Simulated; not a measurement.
The cell of RbAlF₄ (P4/mmm). Source of the atomic positions: the end point of a relaxation with the program, DFT, LDA, plane waves, PAW.

```
CELL_PARAMETERS angstrom
3.60630 0.00000 0.00000
0.00000 3.60630 0.00000
0.00000 0.00000 6.11850
ATOMIC_POSITIONS crystal
Rb 0.50000 0.50000 0.50000
Al 0.00000 0.00000 0.00000
F 0.50000 0.00000 0.00000
F 0.00000 0.50000 0.00000
F 0.00000 0.00000 0.28652
F 0.00000 0.00000 0.71348
```

Bond valence s = exp((R0 − d)/b), R0 fitted to published crystal structures with b = 0.37 Å; R0 in Å: Rb+–F 2.113; Al3+–F 1.543.

### Calculate the bond-valence sums (anions within 5 Å).

```tsv
site	x, y, z	formal valence	bond-valence sum	difference
Rb1	0.500, 0.500, 0.500	+1	1.21	0.21
Al1	0.000, 0.000, 0.000	+3	3.13	0.13
F1	0.500, 0.000, 0.000	−1	1.08	0.08
F2	0.000, 0.000, 0.287	−1	1.10	0.10
```

The global instability index (root mean square of the differences over all atoms) is 0.12 v.u.: moderate strain, common in real structures. Cells relaxed with LDA tend to have short bonds, which raises the sums.

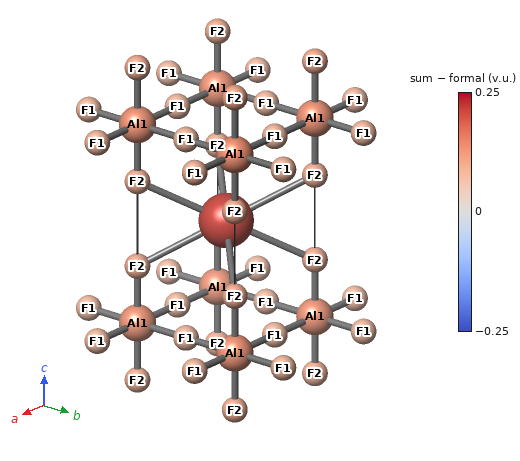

Atoms coloured by sum less the size of the formal valence, view from a free direction.

Timing: the LDA relaxation behind this (6 atoms in its input) took 12 s (wall time) on 2 threads of AMD EPYC 7R13 (Zen 3), with a peak memory of 0.51 GiB. Launch command: `dft run input.yaml --threads 2 --pin off --max-ram 18432MiB --backend cpu --events-out ev --progress --plain --runs-dir out`. The host was shared, so the time is rough. The program was a development build.
